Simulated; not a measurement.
EuZn₂Sb₂

```
Eu Sb Zn
1.0
     4.55914    0.00000    0.00000
    -2.27957    3.94833    0.00000
     0.00000    0.00000    7.59151
Eu Sb Zn
1 2 2
Direct
  0.00000 0.00000 0.00000
  0.66667 0.33333 0.73312
  0.33333 0.66667 0.26688
  0.66667 0.33333 0.36321
  0.33333 0.66667 0.66313
```

Space group P3m1; a structure from a database of computed crystals, not necessarily the ambient phase; started from the EuZn2Sb2 prototype, which need not be the ambient phase; changed on purpose from its base cell (atom 5 (Zn) moved 0.2 A along z); not relaxed (largest force 0.4 eV/Å); Hubbard U of 6 eV on Eu f only; spin-polarised.

Theory: DFT PBE+U, scalar-relativistic, plane waves, PAW.

In a PAW calculation such maps are meaningful between the atoms, not at the nuclei.

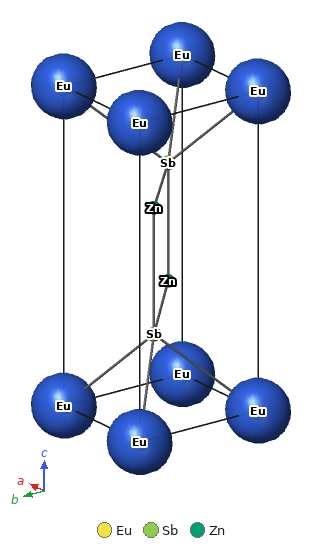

Figure 1. Isosurface of the magnetisation density (up minus down) at +0.6 e/Å³ (blue), seen at an oblique angle. Sticks mark near contacts.

> Describe the spin distribution.

The spin density sits on Eu: +6.9 μB in one cell of 5 atoms: parallel moments, as they must be, since the calculation's own cell holds one magnetic site. The cell of the calculation (5 atoms) carries 7.0 μB of net spin moment.

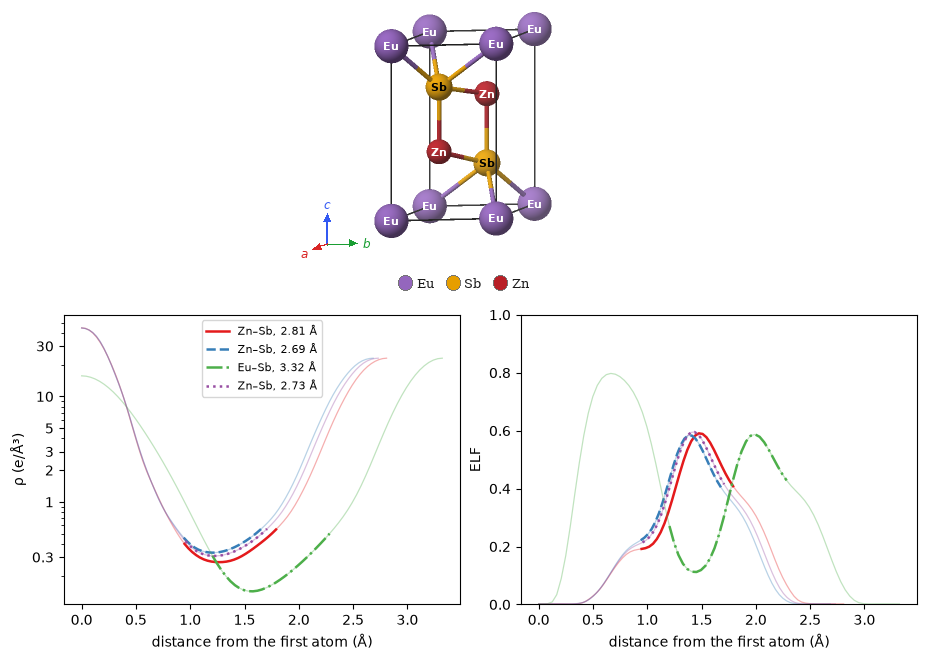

Figure 2. Valence electron density and ELF along straight lines between neighbouring atoms. Thin, pale parts lie inside the atomic spheres. The structure is drawn too.

> Compare the contacts.

Zn–Sb (2.81 Å): ρ at the midpoint is about 0.28 e/Å³; the ELF reaches about 0.60 near the midpoint.
Zn–Sb (2.69 Å): ρ is about 0.35 e/Å³ halfway; the ELF reaches about 0.60 near the midpoint.
Eu–Sb (3.32 Å): ρ at the midpoint is about 0.15 e/Å³; the ELF peaks at about 0.60 in the valence shell of Sb, 1.3 Å from its nucleus, and drops to about 0.10 between the two atoms; no shared electron pair shows on this line.
Zn–Sb (2.73 Å): ρ is about 0.33 e/Å³ halfway; the ELF reaches about 0.60 near the midpoint.

> Does the calculation make it a metal, or give it a gap?

It has no gap at the Fermi level at this level of theory.

The PBE+U single point behind this (5 atoms in its input) took 15 s on 4 threads of Arm Neoverse V1, with a peak memory of 0.71 GiB. Launch command: `dft run input.yaml --threads 4 --pin off --max-ram 7168MiB --backend cpu --events-out ev --progress --plain --runs-dir out`. The host was shared, and the program was a development build.
